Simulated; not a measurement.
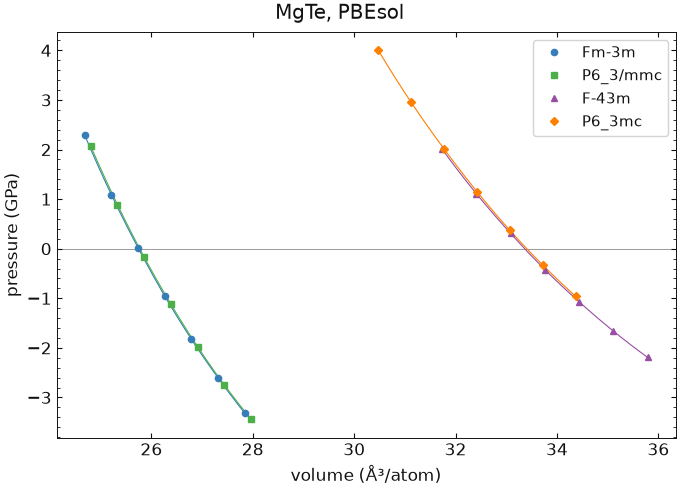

Plotted: pressure against volume, with one curve for each structure, for MgTe.

Method: all-electron LAPW DFT, no spin polarisation; energies at scaled volumes of the given cell, shape and fractions fixed, counted from the fit's minimum, third-order Birch-Murnaghan fit. Level: PBEsol.

| setting | value |
| --- | --- |
| occupations | Fermi–Dirac |
| smearing width | 0.05 eV |
| potentials | all electron LAPW, scalar relativistic |

Settings that differ: Fm-3m: k mesh 8×8×8; P6_3/mmc: k mesh 7×7×4; F-43m: k mesh 7×7×7; P6_3mc: k mesh 7×7×4.

Tabulate the plotted points.

Fm-3m:
| volume (Å³/atom) | pressure (GPa) |
| --- | --- |
| 24.69 | 2.29 |
| 25.21 | 1.09 |
| 25.74 | 0.02 |
| 26.26 | −0.95 |
| 26.79 | −1.82 |
| 27.31 | −2.60 |
| 27.84 | −3.31 |

P6_3/mmc:
| volume (Å³/atom) | pressure (GPa) |
| --- | --- |
| 24.80 | 2.07 |
| 25.33 | 0.89 |
| 25.86 | −0.17 |
| 26.39 | −1.12 |
| 26.91 | −1.98 |
| 27.44 | −2.75 |
| 27.97 | −3.44 |

F-43m:
| volume (Å³/atom) | pressure (GPa) |
| --- | --- |
| 31.74 | 2.01 |
| 32.41 | 1.11 |
| 33.09 | 0.31 |
| 33.76 | −0.42 |
| 34.44 | −1.07 |
| 35.11 | −1.66 |
| 35.79 | −2.19 |

P6_3mc:
| volume (Å³/atom) | pressure (GPa) |
| --- | --- |
| 30.48 | 4.00 |
| 31.13 | 2.95 |
| 31.77 | 2.01 |
| 32.42 | 1.15 |
| 33.07 | 0.37 |
| 33.72 | −0.33 |
| 34.37 | −0.96 |

Timing: 4 timed runs behind this (PBEsol equation of state; inputs of 2 to 4 atoms) took 20 s to 2.3 min of wall time each, on 1 to 2 threads of various AMD EPYC, Arm Neoverse and Intel Xeon processors. The hosts were shared, and the program was a development build.
